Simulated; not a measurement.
## Geometry relaxation of C

The run: geometry relaxation of C (P1, 4 atoms in the cell). Method and program: DFT LDA, scalar-relativistic, plane waves, PAW, no spin polarisation.

The structure derives from a Materials Project entry. The run did not end well. It belongs to a series of runs on one base structure; here: input fault: a relaxation cut at too few steps. Figures and captions count atoms from 1; the log counts them from 0 in places.

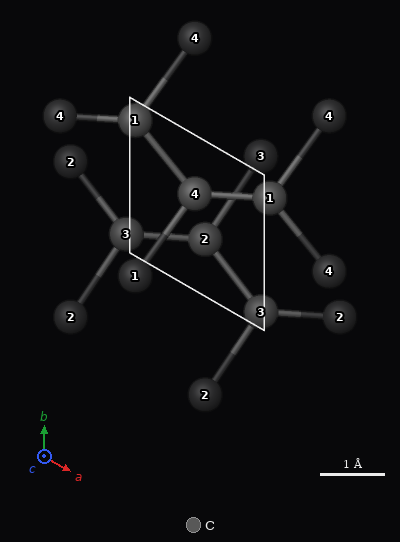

Figure 1. The structure as given in the input (ball-and-stick view of the cell of the calculation, along the c axis; neighbours outside the cell are drawn fainter; atoms are numbered from 1 in the order of the input). An atom can appear more than once, as a periodic image.

## Input file
```yaml
crystal:
  lattice:
    - [1.22804797, -2.12706182, 0.0]
    - [1.22804797, 2.12706182, 0.0]
    - [0.0, 0.0, 7.17326776]
  atoms:
    - { symbol: C, position: [0.0415481142, 0.872067854, 0.7616914972] }
    - { symbol: C, position: [0.5611972282, 0.3666555425, 0.2396040473] }
    - { symbol: C, position: [0.975212007, 0.1077966099, 0.2598391235] }
    - { symbol: C, position: [0.4831163794, 0.6214574256, 0.7394209038] }
basis:
  ecutwfc: 420
kpoints:
  mp_grid: { grid: [12, 12, 4] }
hamiltonian:
  xc: lda
scf:
  occupations: { method: gaussian, width: 0.1 }
output:
  forces: true
  stress: true
  eigenvalues: true
relax:
  adjacent_minimum: "off"
  f_tol: 0.005
  max_steps: 2
  cell: { stress_tol: 0.05 }
```

Hardware: 1 thread of AMD EPYC (Zen 3), 189 GiB of memory available, shared host.

Command:
```bash
dft run input.yaml --threads 1 --pin off --max-ram 2560MiB --backend cpu --events-out ev --progress --plain --runs-dir out
```

## Output
```
Engine: dft, x86_64-unknown-linux-gnu
Pseudopotentials: kind: paw
Pseudopotential: C, paw, valence charge 4, recommended cutoff 420 eV (normal), C.paw
Functional definition: SPW92
  exchange = slater_x
  correlation = pw_c
Crystal: 4 atoms, lattice volume = 37.475 Å³
Basis set: ecut = 420 eV, 713 PW (Γ)
Bands: 12, of which v1, the nominal top of the filled ones, is band 8 counted from 1 (7 counted from 0)
Symmetry: 1 space group operations
Space group: P1 (ITA 1), of the structure as read, at distance tolerance 3.3e-5 Å
k-points: 292 of 576 (time reversal used)
Non-local potential: C, projectors of the file, l = 0: 2, l = 1: 2, l = 2: 1
PAW form: soft (Blöchl's): semilocal exchange-correlation on the pseudo side does not see the compensation charge
PAW frozen core: C, regenerated for the run's functional, and the local potential with it (the file was generated under x = pbe(κ = 0.804, μ = 0.2195149727645171), c = pbe(β = 0.06672455060314922))
PAW one-centre angular grid: C, 110 points (default); XC on 64 Gauss nodes
Initial density: superposition of atomic densities (neutral atoms: chi_scale 0, normalization atom), corrected by the library's trained network
Initial wavefunctions: pseudopotential atomic-orbital guess
Functional: x = slater, c = lda
SCF iter   1: F=—  HF=-968.855187 eV  |F-HF|=—  |Δ(HF+E_count)|=         —  Δρ=9.17e-3  dr2=2.65e-2  ethr=1.77e-3  ⟨swp⟩=5.3  Hψ=19960  notcnv=0
preconditioner: auto → LDOS  [metal: Δε(μ)=0.083 eV  Ē_g=14.747 eV  σ=0.100 eV  W_gap=0.44  n_scr=4 (ndim 8)  ℏωp=24.3 eV  f_vac=0.056  D(μ)=0.34/eV (n_scr^D=2)  β→1.0]
SCF iter   2: F=—  HF=-968.846699 eV  |F-HF|=—  |Δ(HF+E_count)|=   8.49e-3  Δρ=2.17e-3  dr2=1.72e-3  ethr=1.66e-4  ⟨swp⟩=2.3  Hψ=8128  notcnv=0
preconditioner: auto → none  [metal: Δε(μ)=0.066 eV  Ē_g=14.752 eV  σ=0.100 eV  W_gap=0.33  n_scr=4 (ndim 8)  ℏωp=24.3 eV  f_vac=0.046  D(μ)=0.16/eV (n_scr^D=0)  β→0.5]
SCF iter   3: F=—  HF=-968.846160 eV  |F-HF|=—  |Δ(HF+E_count)|=   5.39e-4  Δρ=8.54e-4  dr2=8.57e-4  ethr=1.07e-5  ⟨swp⟩=2.0  Hψ=5595  notcnv=0
SCF iter   4: F=—  HF=-968.845905 eV  |F-HF|=—  |Δ(HF+E_count)|=   2.55e-4  Δρ=3.20e-4  dr2=2.65e-5  ethr=5.36e-6  ⟨swp⟩=2.2  Hψ=4421  notcnv=0
SCF iter   5: F=—  HF=-968.845903 eV  |F-HF|=—  |Δ(HF+E_count)|=   1.64e-6  Δρ=1.55e-4  dr2=1.57e-5  ethr=1.66e-7  ⟨swp⟩=2.2  Hψ=5754  notcnv=0
SCF iter   6: F=—  HF=-968.845900 eV  |F-HF|=—  |Δ(HF+E_count)|=   3.47e-6  Δρ=2.89e-5  dr2=1.66e-7  ethr=9.79e-8  ⟨swp⟩=2.5  Hψ=5137  notcnv=0
SCF iter   7: F=-968.845900 eV  HF=-968.845900 eV  |F-HF|=9.03e-10  |Δ(HF+E_count)|=   1.06e-9  Δρ=1.11e-5  dr2=1.56e-8  ethr=6.25e-10  ⟨swp⟩=5.1  Hψ=12980  notcnv=0
SCF 1 converged in 7 iterations: F = -968.845900 eV  dr2 = 1.56e-8
  greatest PAW one-centre occupation: 0.690 electrons in one spin orbital (limit 2), on the C atom at site 0 (counted from 0), in its partial waves of l = 0
relax step   1: F+E_penalty+E_count = -968.84589973 eV  Δ(F+E_penalty+E_count) = +0.000e0 eV  max|allowed force component| = 1.357e1 eV/Å  Δτ_max = 0.0000 Å  P = +16.492 GPa  Ω = 37.475 Å³  (7 SCF iters, dr2 threshold 1.00e-7 eV, accepted)
Crystal: 4 atoms, lattice volume = 38.105 Å³
Basis set: ecut = 420 eV, 745 PW (Γ)
Initial density: handed on by an earlier stage of this run
Initial wavefunctions: those handed on with the density
iter 1 solved again at ethr=2.12e-3 eV; its pass at ethr=3.10e-3 eV (dr2=3.39e-1 eV) is discarded
SCF iter   1: F=—  HF=-971.222471 eV  |F-HF|=—  |Δ(HF+E_count)|=         —  Δρ=3.89e-2  dr2=3.38e-1  ethr=2.12e-3  ⟨swp⟩=1.0  Hψ=30098  notcnv=0
preconditioner: auto → none  [insulator: Δε(μ)=0.520 eV  Ē_g=14.768 eV  σ=0.100 eV  W_gap=1.00  n_scr=4 (ndim 8)  ℏωp=24.1 eV  f_vac=0.025  D(μ)=0.00/eV (n_scr^D=0)  ε∞_Penn≈3.7]
SCF iter   2: F=—  HF=-971.086020 eV  |F-HF|=—  |Δ(HF+E_count)|=   1.36e-1  Δρ=1.40e-2  dr2=3.13e-2  ethr=2.11e-3  ⟨swp⟩=2.7  Hψ=7341  notcnv=0
SCF iter   3: F=—  HF=-971.076893 eV  |F-HF|=—  |Δ(HF+E_count)|=   9.13e-3  Δρ=2.51e-3  dr2=1.42e-3  ethr=1.96e-4  ⟨swp⟩=2.2  Hψ=7093  notcnv=0
SCF iter   4: F=—  HF=-971.076910 eV  |F-HF|=—  |Δ(HF+E_count)|=   1.65e-5  Δρ=1.20e-3  dr2=5.86e-4  ethr=8.87e-6  ⟨swp⟩=2.2  Hψ=5672  notcnv=0
SCF iter   5: F=—  HF=-971.076817 eV  |F-HF|=—  |Δ(HF+E_count)|=   9.28e-5  Δρ=4.73e-4  dr2=6.46e-5  ethr=3.66e-6  ⟨swp⟩=2.3  Hψ=4824  notcnv=0
SCF iter   6: F=—  HF=-971.076810 eV  |F-HF|=—  |Δ(HF+E_count)|=   7.50e-6  Δρ=1.29e-4  dr2=5.24e-6  ethr=4.04e-7  ⟨swp⟩=2.5  Hψ=5615  notcnv=0
SCF iter   7: F=—  HF=-971.076808 eV  |F-HF|=—  |Δ(HF+E_count)|=   1.21e-6  Δρ=1.99e-5  dr2=6.68e-8  ethr=3.27e-8  ⟨swp⟩=2.7  Hψ=5833  notcnv=0
SCF iter   8: F=—  HF=-971.076808 eV  |F-HF|=—  |Δ(HF+E_count)|=   3.64e-8  Δρ=3.52e-6  dr2=2.88e-9  ethr=4.18e-10  ⟨swp⟩=2.6  Hψ=5989  notcnv=0
SCF iter   9: F=—  HF=-971.076808 eV  |F-HF|=—  |Δ(HF+E_count)|=  5.32e-10  Δρ=1.68e-6  dr2=1.17e-9  ethr=1.80e-11  ⟨swp⟩=2.1  Hψ=5665  notcnv=0
SCF iter  10: F=-971.076808 eV  HF=-971.076808 eV  |F-HF|=3.87e-12  |Δ(HF+E_count)|=  2.93e-10  Δρ=1.76e-7  dr2=6.68e-12  ethr=1.00e-12  ⟨swp⟩=3.8  Hψ=15632  notcnv=0
SCF 2 converged in 10 iterations: F = -971.076808 eV  dr2 = 6.68e-12
  greatest PAW one-centre occupation: 0.662 electrons in one spin orbital (limit 2), on the C atom at site 0 (counted from 0), in its partial waves of l = 0
relax step   2: F+E_penalty+E_count = -971.07680843 eV  Δ(F+E_penalty+E_count) = -2.231e0 eV  max|allowed force component| = 5.848e0 eV/Å  Δτ_max = 0.1209 Å  P = -11.941 GPa  Ω = 38.105 Å³  energy of the carried Pulay correction = -3.147e-3 eV  (10 SCF iters, accepted)
```

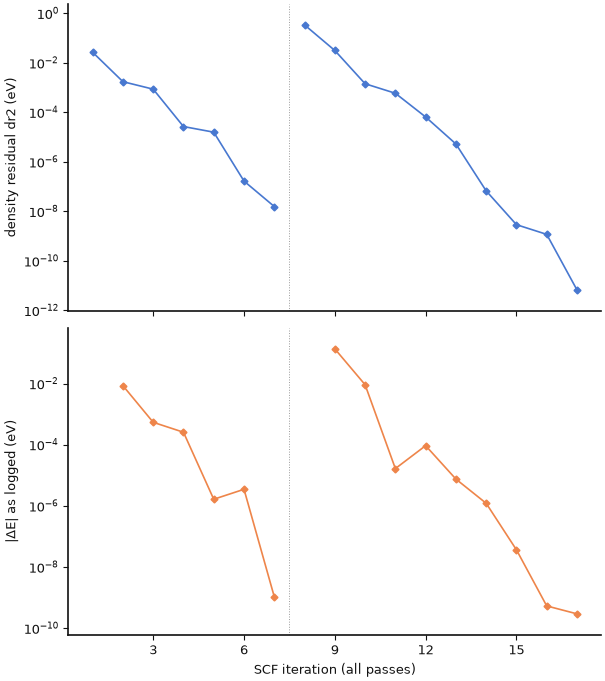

Figure 2. Convergence of the self-consistent field: density residual dr2 and size of the energy change against the SCF iteration. The dotted lines part the SCF passes of the relaxation: geometry steps, rejected trials and re-solves on a re-selected basis. The passes take 7 and 10 iterations.

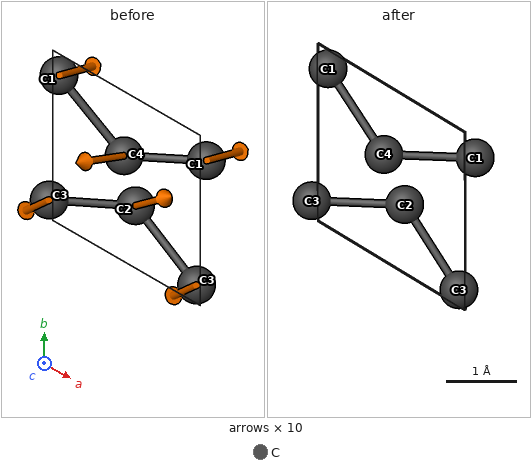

Figure 3. Before (left) and after (right) the relaxation, at one scale (ball-and-stick view of the cell of the calculation, along the c axis). The orange arrows give the displacements (without the part carried along by the change of the cell), magnified 10 times. The relaxation stopped without meeting its thresholds, so the last structure isn't shown to be converged. After 1 geometry step the energy has fallen by 2.231 eV per cell of the calculation. The largest force component goes from 14 to 5.8 eV/Å. The pressure goes from 16.49 to −11.94 GPa. The largest moves relative to the cell, 0.12 Å, are those of C1 and C4. The drawn cell changes as follows: a 2.456 → 2.482 Å (+1.1 %), b 2.456 → 2.564 Å (+4.4 %), c 7.173 → 7.002 Å (−2.4 %), α 90.0° → 90.2°, β 90.0° → 90.1°, γ 120.0° → 121.3°; the volume changes by +1.7 %. Among the contacts that change: C1–C4 1.201 → 1.318 Å, C2–C3 1.258 → 1.343 Å. Among the angles that change: C4–C1–C4 104.3° → 115.7°, C3–C2–C3 107.8° → 117.2°, C4–C1–C4 130.6° → 125.1°. The space group stays P1 (No. 1). (Atoms are counted from 1 in the order of the input.)

```
Step failed. What follows is not a result of the run: it is the report of the last solve that finished, which converged after 10 SCF iterations.
Free energy (F): -971.076808 eV
Harris-Foulkes:  -971.076808 eV  (|F-HF|=3.87e-12)
Internal energy: -971.076802 eV  (E = F + TS)
E sigma→0 (E₀):  -971.076805 eV
Entropy (-TS):   -0.000006 eV (-0.002 meV/atom)
Fermi energy:    5.906309 eV
--- Per-component energies (eV) ---
  E_band       = -48.366016
  E_kinetic    = 359.115824
  E_local      = -651.554921  (includes V_loc(G=0)·N_el)
  E_nonlocal   = 112.983583
  E_hartree    = 197.823458
  E_xc         = -188.588085
  E_vxc        = -234.373474  (∫ρ·V_xc dr)
  E_paw        = -367.144094  (= ΣΔE_a)
  E_vpaw       = -30.184004  (= ΣTr[D̂ρ^β])
  E_aug_tail   = 0.000045  (compensation charges beyond the density's cutoff)
  E_ewald      = -433.963942
  E_core_change = 0.251330  (= ΣΔE_core)
  E_smearing   = -0.000006  (= −TS)
  E_closure    = -0.000000  (closes the sum)
  Σ components = -971.076808   (vs F -971.076808, Δ=0.00e0)
--- Forces (eV/Å), atoms counted from 1 ---
  atom   1  C      5.84733972    -1.58826883     0.56581552
  atom   2  C      4.63523017    -0.48249427    -0.69652301
  atom   3  C     -4.63487831     0.48050758     0.69575674
  atom   4  C     -5.84769049     1.59025518    -0.56504834
  max |Σ_I F_I| component: 1.08e-6 eV/Å
--- Stress (GPa, compression-positive) ---
       -6.142563     -23.272305      -0.013072
      -23.272305     -30.623905       0.248238
       -0.013072       0.248238      -1.439984
  P = ⅓ Tr σ = -12.7355 GPa (-127.355 kbar)
--- Band table (eV; the first three rows and the last of 292) ---
  k-point 0: bands = ["-13.1717", "-12.9372", "-2.2797", "-0.6027", "1.4464", "1.6444", "4.1594", "4.4202", "9.6009", "11.3907", "11.7212", "14.9968"]
  k-point 1: bands = ["-13.1389", "-12.9732", "-2.0691", "-0.8951", "1.4480", "1.6454", "4.1605", "4.4211", "10.2480", "11.3916", "11.7212", "13.9278"]
  k-point 2: bands = ["-13.0584", "-13.0570", "-1.5250", "-1.5167", "1.4488", "1.6457", "4.1611", "4.4216", "11.3912", "11.7196", "11.8902", "11.9191"]
  k-point 291: bands = ["-8.4798", "-8.3646", "-6.9755", "-6.8153", "0.1019", "0.1460", "3.2288", "3.3662", "7.4045", "7.6282", "12.7156", "12.9394"]
End of that report.
Error: variable-cell relaxation did not converge after 2 steps: max|allowed force component| = 5.85e0 eV/Å (threshold 5.0e-3), largest principal stress residual = 4.39e1 GPa on the free part of the cell (threshold 5.0e-2). Raise `relax.max_steps` over both its present limit and 2, loosen the thresholds, or start from a cell closer to the target (`relax.cell.p_target` or `relax.cell.sigma_target`). Where this run's directory can be resumed (`checkpoint.write`), a resume goes on for up to `relax.max_steps` more
```

## Trajectory as extended XYZ (Å, eV, eV/Å), 2 frames, from step=1 to step=2
```
4
Lattice="1.2280 -2.1271 0.0000 1.2280 2.1271 0.0000 0.0000 0.0000 7.1733" Properties=species:S:1:pos:R:3:forces:R:3 step=1 energy=-968.84590 pressure_GPa=16.49
C     1.1220    1.7666    5.4638   13.5690  -6.6090  -1.5562
C     1.1394   -0.4138    1.7187   10.0427  -3.0920   1.9236
C     1.3300   -1.8450    1.8639  -10.0422   3.0910  -1.9228
C     1.3565    0.2943    5.3041  -13.5695   6.6100   1.5553
4
Lattice="1.1966 -2.1750 -0.0029 1.2792 2.2226 -0.0048 -0.0223 -0.0031 7.0022" Properties=species:S:1:pos:R:3:forces:R:3 step=2 energy=-971.07681 pressure_GPa=-11.94
C     1.2098    1.8293    5.2285    5.8473  -1.5883   0.5658
C     1.1886   -0.4211    1.7700    4.6352  -0.4825  -0.6965
C     1.2506   -1.8778    1.7288   -4.6349   0.4805   0.6958
C     1.2900    0.3546    5.2656   -5.8477   1.5903  -0.5650
```

## Outcome

```json
{"quantity": "outcome", "value": "not converged"}
{"quantity": "space group (tolerance 0.01 Å)", "value": "P1 (1)"}
{"quantity": "final cell", "value": "a = 2.482 Å, b = 2.564 Å, c = 7.002 Å, α = 90.22°, β = 90.13°, γ = 121.26°"}
{"quantity": "wall time", "value": "70 s"}
{"quantity": "peak memory", "value": "0.46 GiB"}
```

## What went wrong

The run did not converge: “variable-cell relaxation did not converge after 2 steps: max|allowed force component| = 5.85e0 eV/Å (threshold 5.0e-3), largest principal stress residual = 4.39e1 GPa on the free part of the cell (threshold 5.0e-2). Raise `relax.max_steps` over both its present limit and 2, loosen the thresholds, or start from a cell closer to the target (`relax.cell.p_target` or `relax.cell.sigma_target`) …” Its last values aren't those of a finished run.
